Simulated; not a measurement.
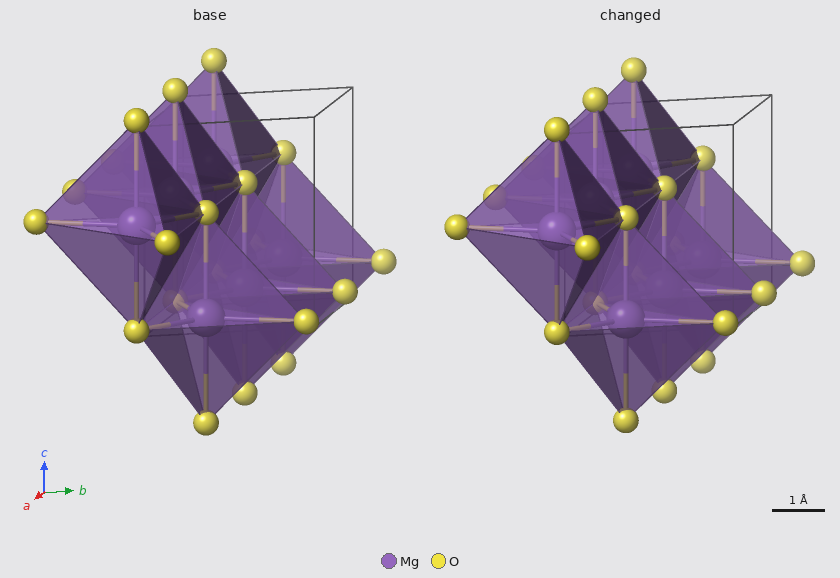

Left: a symmetric starting cell of MgO. Right: the same structure after one change, at the same scale. Style: polyhedral. Shown: the cell of the calculation, repeated 3 × 1 × 1 with one cell outlined, slightly off an axis.

These are results of DFT PBE, scalar-relativistic, plane waves, PAW, not measurements. Set-up: plane-wave cutoff 420 eV; k-point mesh 9 × 9 × 6; occupations gaussian; smearing width 0.02 eV; no spin polarisation.

**What was changed?**

The cell is strained by −3.7 % along c and −0.7 % across it (volume −4.9 %), the atoms keeping their fractional coordinates. No relaxation follows. The starting cell wasn't computed here and needn't be at equilibrium, so the pressure needn't be due to the change alone.

**What does the change do?**

Among the bonded contacts that change: Mg–O 2.089 → 2.013 Å, Mg–O 2.013 → 2.000 Å. The space group stays P6_3/mmc (No. 194). The pressure is 13.1 GPa (not all of it need come from the change, since the unchanged cell can be under pressure at this level too). The principal stresses (compression positive) are 19.5 GPa along c and 9.8 GPa across it. All forces vanish by symmetry.

Time and hardware: the PBE single point behind this (4 atoms in its input) took 2.1 s (wall time) on one thread (processor not recorded). The program was a development build.
